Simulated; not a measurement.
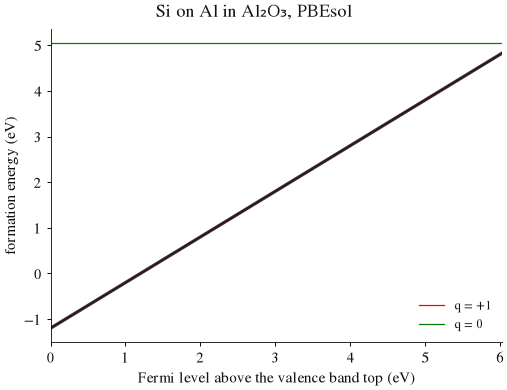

Plotted: formation energy of each charge state against the Fermi level for Si on Al in Al₂O₃. The thick line follows the lowest charge state; the axis spans the host's computed gap.

Cell as given: a = 5.140 Å, b = 5.140 Å, c = 5.140 Å, α = 55.34°, β = 55.34°, γ = 55.34°; 10 atoms.

Method: plane-wave DFT with PAW datasets, no spin-orbit coupling: charge states of a defect in a supercell, each relaxed, energies with the Fermi level at the host's valence band top, point-charge and alignment terms added, levels over that top; states with a carrier in a band of the host get no energy and no level, and a charge is named only where none of them lies lower; host gap over the whole zone. Level: PBEsol.

```tsv
setting	value
host atoms in supercell	40
wave cutoff	420 eV
k mesh	2×2×2
k shift	(0.5, 0.5, 0.5) (mesh steps)
xc grid	2
gaussian smearing	0.02 eV
start displacement	0 Å
electrons started on	no chosen atoms
host gap	6.03 eV
```

At which Fermi levels does the stable charge change?

Of the charges run, +1 is the lowest at every Fermi level in the gap, so no transition level between them lies inside it.

Which charge is stable in p-type, intrinsic and n-type conditions?

Of the charges run, the lowest is +1 at the valence band top, +1 at mid-gap and +1 at the conduction band bottom, 6.03 eV higher.

What is the formation energy at mid-gap?

With the Fermi level at mid-gap the formation energy is 1.8 eV against the elements' standard states.

Note: no random start, atoms held to the supercell's symmetry; potential alignment in doubt; small supercell.

Wall-clock times with 40 atoms in the input: PBEsol single point, 3 s; PBEsol relaxation (2 runs), 31 s to 1.8 min each. They ran on 8 threads of Arm Neoverse N1. Launch command: `dft run input.yaml --threads 8 --pin off --max-ram 16384MiB --backend cpu --events-out ev --progress --plain --runs-dir out`. The times give a sense of scale, and aren't a controlled comparison. The machines were shared, so the times are rough. The program was a development build.
